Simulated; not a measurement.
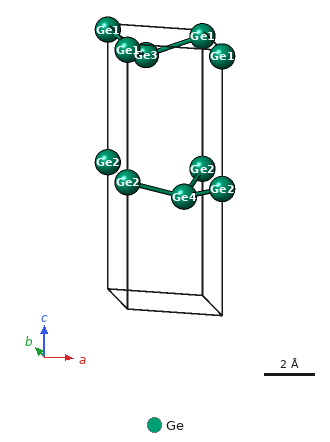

Fig. 1: The input geometry (ball-and-stick view of the cell of the calculation, seen slightly off an axis; atoms are numbered from 1 in the order of the input).

Geometry relaxation, with input and output: Ge (part 1 of 3)

- system: Ge (P6₃mc, 4 atoms in the cell)
- method: DFT PBE+D3(BJ), scalar-relativistic, plane waves, PAW

The structure derives from a Materials Project entry. The run did not end well. Figures and captions count atoms from 1; the log counts them from 0 in places.

The input:
```yaml
crystal:
  lattice:
    - [4.0504045371, 0.0, 0.0]
    - [-2.0252022686, 3.5077532247, 0.0]
    - [0.0, 0.0, 10.993359]
  atoms:
    - { symbol: Ge, position: [0.0, 0.0, 0.977452] }
    - { symbol: Ge, position: [0.0, 0.0, 0.477452] }
    - { symbol: Ge, position: [0.33333333, 0.66666667, 0.914848] }
    - { symbol: Ge, position: [0.66666667, 0.33333333, 0.414848] }
basis:
  ecutwfc: 420
kpoints:
  mp_grid: { grid: [12, 12, 4] }
hamiltonian:
  xc: pbe
  dispersion: d3bj
scf:
  occupations: { method: gaussian, width: 0.1 }
output:
  forces: true
  stress: true
  eigenvalues: true
relax:
  adjacent_minimum: "off"
  f_tol: 0.005
  max_steps: 80
  cell: { stress_tol: 0.05 }
```

Launched with:
```bash
dft run input.yaml --threads 1 --pin off --max-ram 2560MiB --backend cpu --events-out ev --progress --plain --runs-dir out
```

The program's output:
```
Engine: dft, x86_64-unknown-linux-gnu
Pseudopotentials: kind: paw
Pseudopotential: Ge, paw, valence charge 14, recommended cutoff 420 eV (normal), Ge.paw
Functional definition: PBE
  parameter kappa = 0.804
  parameter beta = 0.06672455060314922
  exchange = pbe_x(kappa = kappa, mu = beta*pi^2/3)
  correlation = pbe_c(beta = beta)
Crystal: 4 atoms, lattice volume = 156.192 Å³
Basis set: ecut = 420 eV, 3049 PW (Γ), exchange–correlation on 60×60×150 points (8 copies of the dense FFT grid, shifted against one another)
Bands: 34, of which v1, the nominal top of the filled ones, is band 28 counted from 1 (27 counted from 0)
Symmetry: 12 space group operations
Space group: P63mc (ITA 186), of the structure as read, at distance tolerance 5.4e-5 Å
k-points: 57 of 576 (time reversal used)
Non-local potential: Ge, projectors of the file, l = 0: 2, l = 1: 2, l = 2: 3, l = 3: 1
PAW form: soft (Blöchl's): semilocal exchange-correlation on the pseudo side does not see the compensation charge
PAW one-centre angular grid: Ge, 590 points (default); XC on 64 Gauss nodes
Initial density: superposition of atomic densities (neutral atoms: chi_scale 0, normalization atom), corrected by the library's trained network
Initial wavefunctions: pseudopotential atomic-orbital guess
Functional: x = pbe(κ = 0.804, μ = 0.2195149727645171), c = pbe(β = 0.06672455060314922)
SCF iter   1: F=—  HF=-17178.854880 eV  |F-HF|=—  |Δ(HF+E_count)|=         —  Δρ=1.80e-3  dr2=7.64e-3  ethr=1.77e-3  ⟨swp⟩=5.8  Hψ=7423  notcnv=0
preconditioner: auto → LDOS  [metal: Δε(μ)=0.004 eV  Ē_g=21.763 eV  σ=0.100 eV  W_gap=0.02  n_scr=38 (ndim 8)  ℏωp=22.2 eV  f_vac=0.334  D(μ)=0.41/eV (n_scr^D=2)  β→1.0]
SCF iter   2: F=—  HF=-17178.854916 eV  |F-HF|=—  |Δ(HF+E_count)|=   3.65e-5  Δρ=8.50e-4  dr2=1.14e-3  ethr=1.36e-5  ⟨swp⟩=2.1  Hψ=4087  notcnv=0  defer=69
SCF iter   3: F=—  HF=-17178.854577 eV  |F-HF|=—  |Δ(HF+E_count)|=   3.39e-4  Δρ=2.51e-4  dr2=2.28e-4  ethr=2.04e-6  ⟨swp⟩=2.0  Hψ=3441  notcnv=0  defer=69
SCF iter   4: F=—  HF=-17178.854510 eV  |F-HF|=—  |Δ(HF+E_count)|=   6.75e-5  Δρ=6.53e-5  dr2=1.14e-5  ethr=4.08e-7  ⟨swp⟩=2.0  Hψ=3441  notcnv=0  defer=69
SCF iter   5: F=—  HF=-17178.854525 eV  |F-HF|=—  |Δ(HF+E_count)|=   1.47e-5  Δρ=1.56e-5  dr2=4.51e-7  ethr=2.04e-8  ⟨swp⟩=2.0  Hψ=3361  notcnv=0  defer=69
SCF iter   6: F=-17178.854525 eV  HF=-17178.854525 eV  |F-HF|=1.29e-8  |Δ(HF+E_count)|=   2.81e-7  Δρ=4.48e-6  dr2=2.72e-8  ethr=1.79e-10  ⟨swp⟩=8.9  Hψ=8663  notcnv=0
SCF 1 converged in 6 iterations: F = -17178.854525 eV  dr2 = 2.72e-8
  greatest PAW one-centre occupation: 0.998 electrons in one spin orbital (limit 2), on the Ge atom at site 0 (counted from 0), in its partial waves of l = 2
relax step   1: F+E_penalty+E_count = -17178.85452481 eV  Δ(F+E_penalty+E_count) = +0.000e0 eV  max|allowed force component| = 1.003e-2 eV/Å  Δτ_max = 0.0000 Å  P = -1.046 GPa  Ω = 156.192 Å³  (6 SCF iters, dr2 threshold 1.00e-7 eV, accepted)
Crystal: 4 atoms, lattice volume = 147.911 Å³
Basis set: ecut = 420 eV, 2891 PW (Γ), exchange–correlation on 60×60×150 points (8 copies of the dense FFT grid, shifted against one another)
Initial density: handed on by an earlier stage of this run
Initial wavefunctions: those handed on with the density
iter 1 solved again at ethr=1.39e-5 eV; its pass at ethr=3.10e-3 eV (dr2=7.79e-3 eV) is discarded
SCF iter   1: F=—  HF=-17178.904030 eV  |F-HF|=—  |Δ(HF+E_count)|=         —  Δρ=1.63e-3  dr2=7.47e-3  ethr=1.39e-5  ⟨swp⟩=1.6  Hψ=9423  notcnv=0
preconditioner: auto → LDOS  [metal: Δε(μ)=0.005 eV  Ē_g=21.862 eV  σ=0.100 eV  W_gap=0.03  n_scr=36 (ndim 8)  ℏωp=22.8 eV  f_vac=0.307  D(μ)=0.40/eV (n_scr^D=2)  β→1.0]
SCF iter   2: F=—  HF=-17178.902513 eV  |F-HF|=—  |Δ(HF+E_count)|=   1.52e-3  Δρ=7.55e-4  dr2=1.74e-3  ethr=1.33e-5  ⟨swp⟩=2.7  Hψ=3128  notcnv=0
SCF iter   3: F=—  HF=-17178.901831 eV  |F-HF|=—  |Δ(HF+E_count)|=   6.82e-4  Δρ=1.89e-4  dr2=6.79e-5  ethr=3.10e-6  ⟨swp⟩=2.1  Hψ=3430  notcnv=0
SCF iter   4: F=—  HF=-17178.901822 eV  |F-HF|=—  |Δ(HF+E_count)|=   8.82e-6  Δρ=5.31e-5  dr2=7.53e-6  ethr=1.21e-7  ⟨swp⟩=2.0  Hψ=3538  notcnv=0
SCF iter   5: F=-17178.901820 eV  HF=-17178.901820 eV  |F-HF|=4.89e-8  |Δ(HF+E_count)|=   2.02e-6  Δρ=1.18e-5  dr2=2.50e-7  ethr=7.14e-10  ⟨swp⟩=4.4  Hψ=9038  notcnv=0
SCF 2 converged in 5 iterations: F = -17178.901820 eV  dr2 = 2.50e-7
[... from here on the iterations of each SCF are left out, up to the last one ...]
relax step   2: F+E_penalty+E_count = -17178.90182039 eV  Δ(F+E_penalty+E_count) = -4.730e-2 eV  max|allowed force component| = 5.975e-2 eV/Å  Δτ_max = 0.0269 Å  P = -0.481 GPa  Ω = 147.911 Å³  energy of the carried Pulay correction = +8.102e-4 eV  (5 SCF iters, dr2 threshold 4.00e-7 eV, accepted)
Crystal: 4 atoms, lattice volume = 139.875 Å³
Basis set: ecut = 420 eV, 2757 PW (Γ), exchange–correlation on 60×60×150 points (8 copies of the dense FFT grid, shifted against one another)
preconditioner: auto → LDOS  [metal: Δε(μ)=0.007 eV  Ē_g=21.904 eV  σ=0.100 eV  W_gap=0.04  n_scr=36 (ndim 8)  ℏωp=23.5 eV  f_vac=0.276  D(μ)=0.39/eV (n_scr^D=2)  β→1.0]
the search or the solves at the SCF's close seem to have found levels that the self-consistency loop had missed (the run counts 1). By its estimate they hold under 1e-12 electrons; where the run keeps them, the occupations were computed again with them
SCF 3 converged in 5 iterations: F = -17178.970270 eV  dr2 = 3.69e-7
relax step   3: F+E_penalty+E_count = -17178.97026984 eV  Δ(F+E_penalty+E_count) = -6.845e-2 eV  max|allowed force component| = 2.023e-2 eV/Å  Δτ_max = 0.0132 Å  P = -0.338 GPa  Ω = 139.875 Å³  energy of the carried Pulay correction = +1.640e-3 eV  (5 SCF iters, dr2 threshold 4.00e-7 eV, accepted)
Crystal: 4 atoms, lattice volume = 132.269 Å³
Basis set: ecut = 420 eV, 2611 PW (Γ), exchange–correlation on 60×60×150 points (8 copies of the dense FFT grid, shifted against one another)
preconditioner: auto → LDOS  [metal: Δε(μ)=0.011 eV  Ē_g=21.938 eV  σ=0.100 eV  W_gap=0.06  n_scr=36 (ndim 8)  ℏωp=24.2 eV  f_vac=0.238  D(μ)=0.38/eV (n_scr^D=2)  β→1.0]
SCF 4 converged in 5 iterations: F = -17179.055793 eV  dr2 = 3.97e-7
relax step   4: F+E_penalty+E_count = -17179.05579318 eV  Δ(F+E_penalty+E_count) = -8.552e-2 eV  max|allowed force component| = 6.977e-2 eV/Å  Δτ_max = 0.0193 Å  P = -0.381 GPa  Ω = 132.269 Å³  energy of the carried Pulay correction = +2.468e-3 eV  (5 SCF iters, dr2 threshold 4.00e-7 eV, accepted)
Crystal: 4 atoms, lattice volume = 124.813 Å³
Basis set: ecut = 420 eV, 2467 PW (Γ), exchange–correlation on 60×60×150 points (8 copies of the dense FFT grid, shifted against one another)
preconditioner: auto → LDOS  [metal: Δε(μ)=0.016 eV  Ē_g=21.971 eV  σ=0.100 eV  W_gap=0.09  n_scr=36 (ndim 8)  ℏωp=24.9 eV  f_vac=0.182  D(μ)=0.37/eV (n_scr^D=2)  β→1.0]
SCF 5 converged in 6 iterations: F = -17179.163054 eV  dr2 = 1.12e-8
relax step   5: F+E_penalty+E_count = -17179.16305399 eV  Δ(F+E_penalty+E_count) = -1.073e-1 eV  max|allowed force component| = 1.205e-1 eV/Å  Δτ_max = 0.0234 Å  P = -0.497 GPa  Ω = 124.813 Å³  energy of the carried Pulay correction = +3.324e-3 eV  (6 SCF iters, dr2 threshold 4.00e-7 eV, accepted)
Crystal: 4 atoms, lattice volume = 117.395 Å³
Basis set: ecut = 420 eV, 2321 PW (Γ), exchange–correlation on 60×60×150 points (8 copies of the dense FFT grid, shifted against one another)
preconditioner: auto → LDOS  [metal: Δε(μ)=0.095 eV  Ē_g=22.009 eV  σ=0.100 eV  W_gap=0.45  n_scr=36 (ndim 8)  ℏωp=25.6 eV  f_vac=0.109  D(μ)=0.39/eV (n_scr^D=2)  β→1.0]
SCF 6 converged in 6 iterations: F = -17179.294145 eV  dr2 = 9.45e-9
relax step   6: F+E_penalty+E_count = -17179.29414465 eV  Δ(F+E_penalty+E_count) = -1.311e-1 eV  max|allowed force component| = 1.876e-1 eV/Å  Δτ_max = 0.0276 Å  P = -0.604 GPa  Ω = 117.395 Å³  energy of the carried Pulay correction = +4.221e-3 eV  (6 SCF iters, dr2 threshold 4.00e-7 eV, accepted)
Crystal: 4 atoms, lattice volume = 110.005 Å³
Basis set: ecut = 420 eV, 2163 PW (Γ), exchange–correlation on 60×60×150 points (8 copies of the dense FFT grid, shifted against one another)
preconditioner: auto → Resta (q_TF=auto, 2.438 Å⁻¹)  ε∞=2.4  [insulator: Δε(μ)=0.176 eV  Ē_g=22.061 eV  σ=0.100 eV  W_gap=0.77  n_scr=36 (ndim 8)  ℏωp=26.5 eV  f_vac=0.055  D(μ)=0.23/eV (n_scr^D=0)  ε∞_Penn≈2.4]
SCF 7 converged in 5 iterations: F = -17179.448831 eV  dr2 = 2.87e-7
relax step   7: F+E_penalty+E_count = -17179.44883083 eV  Δ(F+E_penalty+E_count) = -1.547e-1 eV  max|allowed force component| = 2.788e-1 eV/Å  Δτ_max = 0.0331 Å  P = -0.599 GPa  Ω = 110.005 Å³  energy of the carried Pulay correction = +5.165e-3 eV  (5 SCF iters, dr2 threshold 4.00e-7 eV, accepted)
Crystal: 4 atoms, lattice volume = 102.681 Å³
Basis set: ecut = 420 eV, 2017 PW (Γ), exchange–correlation on 60×60×150 points (8 copies of the dense FFT grid, shifted against one another)
preconditioner: auto → LDOS  [metal: Δε(μ)=0.056 eV  Ē_g=22.127 eV  σ=0.100 eV  W_gap=0.29  n_scr=22 (ndim 8)  ℏωp=27.4 eV  f_vac=0.031  D(μ)=0.87/eV (n_scr^D=2)  β→1.0]
SCF 8 converged in 5 iterations: F = -17179.615435 eV  dr2 = 1.37e-7
relax step   8: F+E_penalty+E_count = -17179.61543506 eV  Δ(F+E_penalty+E_count) = -1.666e-1 eV  max|allowed force component| = 4.019e-1 eV/Å  Δτ_max = 0.0414 Å  P = -0.259 GPa  Ω = 102.681 Å³  energy of the carried Pulay correction = +6.154e-3 eV  (5 SCF iters, dr2 threshold 4.00e-7 eV, accepted)
Crystal: 4 atoms, lattice volume = 96.219 Å³
Basis set: ecut = 420 eV, 1883 PW (Γ), exchange–correlation on 60×60×150 points (8 copies of the dense FFT grid, shifted against one another)
preconditioner: auto → LDOS  [metal: Δε(μ)=0.064 eV  Ē_g=22.143 eV  σ=0.100 eV  W_gap=0.34  n_scr=22 (ndim 8)  ℏωp=28.3 eV  f_vac=0.023  D(μ)=1.02/eV (n_scr^D=2)  β→1.0]
SCF 9 converged in 6 iterations: F = -17179.827327 eV  dr2 = 2.77e-8
relax step   9: F+E_penalty+E_count = -17179.82732654 eV  Δ(F+E_penalty+E_count) = -2.119e-1 eV  max|allowed force component| = 4.126e-1 eV/Å  Δτ_max = 0.0895 Å  P = +0.179 GPa  Ω = 96.219 Å³  energy of the carried Pulay correction = +7.073e-3 eV  (6 SCF iters, dr2 threshold 4.00e-7 eV, accepted)
Crystal: 4 atoms, lattice volume = 91.001 Å³
Basis set: ecut = 420 eV, 1785 PW (Γ), exchange–correlation on 60×60×150 points (8 copies of the dense FFT grid, shifted against one another)
preconditioner: auto → LDOS  [metal: Δε(μ)=0.005 eV  Ē_g=22.122 eV  σ=0.100 eV  W_gap=0.03  n_scr=22 (ndim 8)  ℏωp=29.1 eV  f_vac=0.021  D(μ)=1.47/eV (n_scr^D=2)  β→1.0]
WARN: dispersion: an atom stands within reach of a switch of its C6 between two reference coordination numbers of its element: through that C6 alone, e_disp changes by 0.025 eV or more while the distances to its neighbours run over a stretch of 0.05 Å that contains this geometry (sites counted from 0 in the run's list of atoms or, in a supercell that it derives, in that cell's: here a list of 4) — site 2 (Ge): coordination number 3.392 (about 3.20 to 3.58 with every neighbour 0.05 Å farther or nearer), switch near 3.408 between the references 2.919 (weight 0.53) and 3.897 (weight 0.47), e_disp changing by some 0.03 eV; site 3 (Ge): coordination number 3.392 (about 3.20 to 3.58 with every neighbour 0.05 Å farther or nearer), switch near 3.408 between the references 2.919 (weight 0.53) and 3.897 (weight 0.47), e_disp changing by some 0.03 eV; some 0.06 eV in sum. This is how the published method behaves, and the energy and the forces stay consistent. Where you compare this geometry's total energy with another's, compare their components.e_disp too, and, where the geometries are yours to choose, keep both on one side of the switch, which a site's coordination number tells: a relaxation that ends in reach of it can search the other side under relax.adjacent_minimum: search, except where no move that the cell, the constraints and the symmetry allow carries the atom there
SCF 10 converged in 6 iterations: F = -17179.928048 eV  dr2 = 5.41e-8
relax step  10: F+E_penalty+E_count = -17179.92804755 eV  Δ(F+E_penalty+E_count) = -1.007e-1 eV  max|allowed force component| = 1.100e-1 eV/Å  Δτ_max = 0.1746 Å  P = +0.205 GPa  Ω = 91.001 Å³  energy of the carried Pulay correction = +7.850e-3 eV  (6 SCF iters, dr2 threshold 4.00e-7 eV, accepted)
Crystal: 4 atoms, lattice volume = 93.113 Å³
Basis set: ecut = 420 eV, 1811 PW (Γ), exchange–correlation on 60×60×150 points (8 copies of the dense FFT grid, shifted against one another)
preconditioner: auto → LDOS  [metal: Δε(μ)=0.061 eV  Ē_g=22.008 eV  σ=0.100 eV  W_gap=0.31  n_scr=22 (ndim 8)  ℏωp=28.8 eV  f_vac=0.023  D(μ)=1.32/eV (n_scr^D=2)  β→1.0]
WARN: dispersion: an atom stands within reach of a switch of its C6 between two reference coordination numbers of its element: through that C6 alone, e_disp changes by 0.025 eV or more while the distances to its neighbours run over a stretch of 0.05 Å that contains this geometry (sites counted from 0 in the run's list of atoms or, in a supercell that it derives, in that cell's: here a list of 4) — site 0 (Ge): coordination number 3.539 (about 3.30 to 3.78 with every neighbour 0.05 Å farther or nearer), switch near 3.408 between the references 3.897 (weight 0.74) and 2.919 (weight 0.26), e_disp changing by some 0.03 eV; site 1 (Ge): coordination number 3.539 (about 3.30 to 3.78 with every neighbour 0.05 Å farther or nearer), switch near 3.408 between the references 3.897 (weight 0.74) and 2.919 (weight 0.26), e_disp changing by some 0.03 eV; site 2 (Ge): coordination number 3.337 (about 3.14 to 3.54 with every neighbour 0.05 Å farther or nearer), switch near 3.408 between the references 2.919 (weight 0.63) and 3.897 (weight 0.36), e_disp changing by some 0.03 eV; site 3 (Ge): coordination number 3.337 (about 3.14 to 3.54 with every neighbour 0.05 Å farther or nearer), switch near 3.408 between the references 2.919 (weight 0.63) and 3.897 (weight 0.36), e_disp changing by some 0.03 eV; some 0.13 eV in sum. This is how the published method behaves, and the energy and the forces stay consistent. Where you compare this geometry's total energy with another's, compare their components.e_disp too, and, where the geometries are yours to choose, keep both on one side of the switch, which a site's coordination number tells: a relaxation that ends in reach of it can search the other side under relax.adjacent_minimum: search, except where no move that the cell, the constraints and the symmetry allow carries the atom there
SCF 11 converged in 5 iterations: F = -17179.930729 eV  dr2 = 1.91e-7
relax step  11: F+E_penalty+E_count = -17179.93072943 eV  Δ(F+E_penalty+E_count) = -2.682e-3 eV  max|allowed force component| = 7.349e-2 eV/Å  Δτ_max = 0.0638 Å  P = -0.157 GPa  Ω = 93.113 Å³  energy of the carried Pulay correction = +7.532e-3 eV  (5 SCF iters, dr2 threshold 4.00e-7 eV, accepted)
```

Time and hardware: the PBE+D3(BJ) cell relaxation behind this (4 atoms in its input) was stopped at its time limit after 7.6 min of wall time on one thread of AMD EPYC 7R43 (Zen 3), with a peak memory of 0.56 GiB. The host was shared with other jobs. The program was a development build.
